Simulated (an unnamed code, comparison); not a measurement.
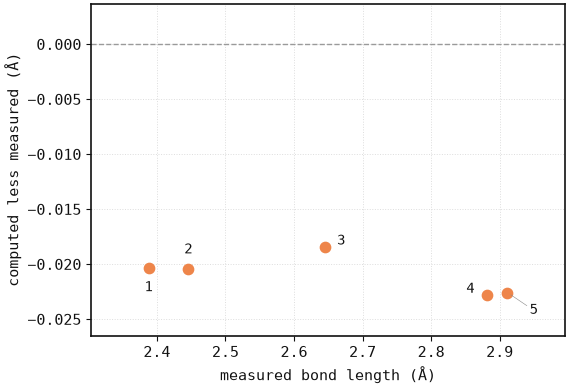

Method: density functional and related methods for the ideal system with static nuclei, beside a published experiment (unnamed code).

- measurement temperature: 295 K
- method: PBE
- wave cutoff: 420 eV
- k mesh: 8x8x8

**Figure.** Comparison of calculated and measured values of the bond length for FeGe (cubic B20), space group P2_13 (No. 198). The deviations are plotted against the measured values. Points: 1 = Fe-Ge no.1; 2 = Fe-Ge no.2; 3 = Fe-Ge no.3; 4 = Fe-Fe no.4; 5 = Ge-Ge no.5.

The measurement: single-crystal X-ray diffraction; bulk crystal.

The mean deviation, computed less measured, is −0.021 Å and the mean absolute deviation 0.021 Å; every computed value is too low. The values, computed (measured): Fe-Ge no.1 2.367 (2.388); Fe-Ge no.2 2.425 (2.446); Fe-Ge no.3 2.626 (2.644); Fe-Fe no.4 2.858 (2.881); Ge-Ge no.5 2.889 (2.911).

Notes kept with the whole set of runs made for this paper; some concern runs or levels that aren't shown here:
- Several PBE (300 eV and coarse mesh) runs start on purpose from the saved state of the run before and warn of a different spin seed; their moments stay within 0.005 μB of the ground state's.
- Several PBE runs start on purpose from the saved state of the run before and warn of a different spin seed; their moments stay within 0.005 μB of the ground state's.
- Several r2SCAN runs start on purpose from the saved state of the run before and warn of a different spin seed; their moments stay within 0.005 μB of the ground state's.
- The PBE (300 eV and coarse mesh) energy-volume fit is poor and is not used.
- The PBE run 'antiferromagnetic, propagation vector (1/2, 1/2, 1/2) of the conventional cell' ended as timeout.
- The PBE run 'ferrimagnetic, in the primitive chemical cell' ended as timeout.
- Under PBE (300 eV and coarse mesh) the start 'ferrimagnetic, in the primitive chemical cell' did not keep its moments' pattern and is left out of the ranking.

Cost: 4 of the runs behind this (unnamed code; inputs of 8 atoms) needed 78 s to 2.9 min of wall time each, on 2 to 4 threads of Arm Neoverse V2. Of these: PBE cell relaxation, 94 s on 4 threads; r2SCAN relaxation, 2.9 min on 4 threads. Launch command of the longest: `dft run input.yaml --threads 4 --pin off --max-ram 10240MiB --backend cpu --events-out ev --progress --plain --runs-dir out`. Each time covers all that its run computed. The hosts were shared, so the times are rough. The unnamed code was a development build.
